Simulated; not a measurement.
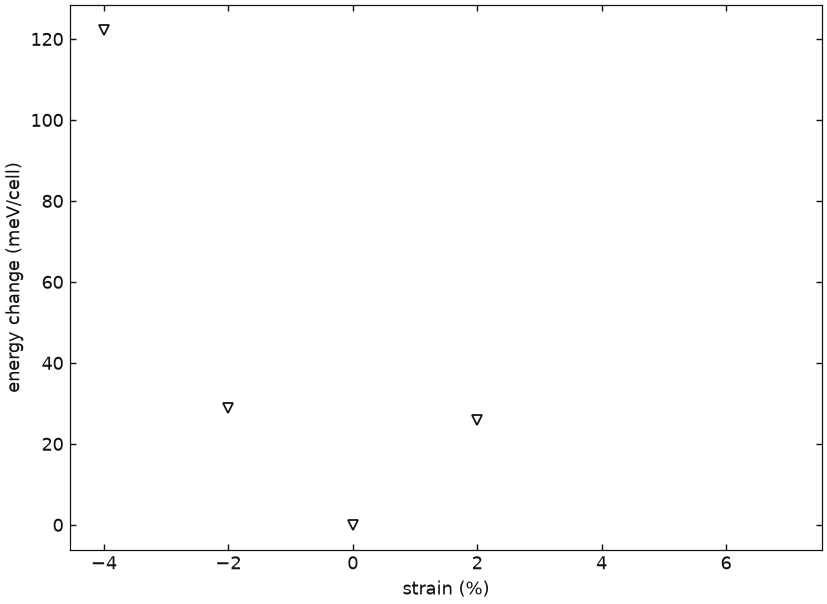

Plotted: energy change against strain for SnO (a slab or sheet, periodic in two directions).

Starting cell:
```
CELL_PARAMETERS angstrom
3.82060 0.00000 0.00000
0.00000 3.82060 0.00000
0.00000 0.00000 30.63490
ATOMIC_POSITIONS crystal
Sn 0.75000 0.25000 0.46142
O 0.25000 0.25000 0.50000
O 0.75000 0.75000 0.50000
Sn 0.25000 0.75000 0.53858
```

How it was computed, with an electronic-structure code: a free-standing sheet under strain in its plane, atoms relaxed at each strain, energy counts from the given unstrained cell, the sheet is isolated along c, plane waves with PAW datasets, Γ-centred k mesh. Level: PBE with D3(BJ), no spin polarisation.

- wave cutoff: 420 eV
- k mesh: 6×6×1
- occupations: Gaussian
- smearing width: 0.02 eV
- boundary: isolated
- strain kind: biaxial

The points at strain 4 % and 7 % are left out of the plot. What values does the calculation give there?

```csv
strain (%),energy change (meV/cell)
4,98
7,275
```

Caveats: structure snapped to symmetry; xc potential rough in thin density.

Wall times with 4 atoms in the input: PBE+D3(BJ) cell relaxation, 27 s on 2 threads of Intel Xeon 6975P-C (Granite Rapids); PBE+D3(BJ) relaxation (5 runs), 36 to 46 s each on 2 threads of Arm Neoverse N1. The times give a sense of scale, and aren't a controlled comparison. The hosts were shared, and the program was a development build.
